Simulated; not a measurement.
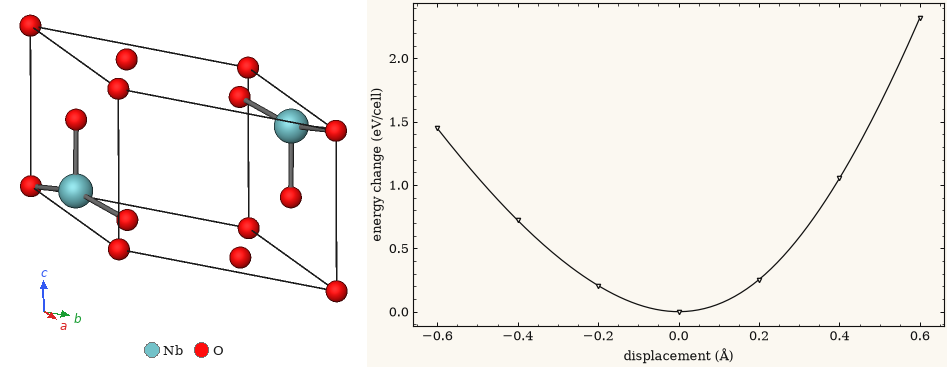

The plot gives the computed energy change against displacement for Nb₂O₅, space group C2/m (No. 12). The cell is drawn beside the plot.

The given structure:
```xyz
7
Lattice="6.4475 -1.9119 0.0077 6.4475 1.9119 0.0077 -0.0536 0.0000 3.9824" Properties=species:S:1:pos:R:3 pbc="T T T"
Nb   10.9577    0.0000    3.7306
Nb    1.8837    0.0000    0.2671
O    10.9502    0.0000    1.9563
O     1.8912    0.0000    2.0415
O     0.0000    0.0000    0.0000
O     8.8301    0.0000    0.0263
O     4.0112    0.0000    3.9714
```

Method: one atom of a crystal moved along a line, all else fixed, by plane-wave density functional theory with PAW datasets, free energies less that of the undisturbed cell, pressure positive in compression; scalar-relativistic. Level: r2SCAN, no spin polarisation.

wave cutoff 500 eV; k mesh 6×6×6; occupations Gaussian; smearing width 0.05 eV; k shift (0, 0, 0) (mesh steps); start relaxed; moved atom 3; direction (0.5774, 0.5774, 0.5774) (Cartesian unit vector).

From this curve and the settings, what does the calculation give for the force along the direction (sum over moved atoms), pressure and gap on the k mesh at the same points?

The force along the direction (sum over moved atoms) falls from 4.2 eV/Å at displacement −0.6 Å to −7.1 eV/Å at 0.6 Å, and changes sign near 0.0 Å. The pressure goes from −3.1 GPa at displacement −0.6 Å to 16.6 GPa at 0.6 Å, not monotonically, with a low of −4.1 GPa at −0.4 Å, and changes sign near 0.0 Å. The gap on the k mesh stays open and runs from 1.793 eV at displacement −0.6 Å to 3.078 eV at 0.6 Å, with its largest value, 3.091 eV, at 0.4 Å.

```csv
displacement (Å),force along the direction (sum over moved atoms) (eV/Å),pressure (GPa),gap on the k mesh (eV)
-0.6,4.2,-3.1,1.793
-0.4,3.1,-4.1,1.997
-0.2,1.9,-3.0,2.344
0.0,0.0,0.0,2.735
0.2,-2.6,4.7,2.984
0.4,-5.3,10.5,3.091
0.6,-7.1,16.6,3.078
```

Keep in mind: atoms far too close at some points of the scan.

Run times: 7 of the runs behind this (r2SCAN single point; inputs of 7 atoms) took 17 to 49 s of wall time each (median 36 s), on 2 threads of Intel Xeon Platinum 8259CL (Skylake/Cascade Lake). Launch command: `dft run input.yaml --threads 2 --pin off --max-ram 5120MiB --backend cpu --events-out ev --progress --plain --runs-dir out`. The hosts were shared, and the program was a development build.
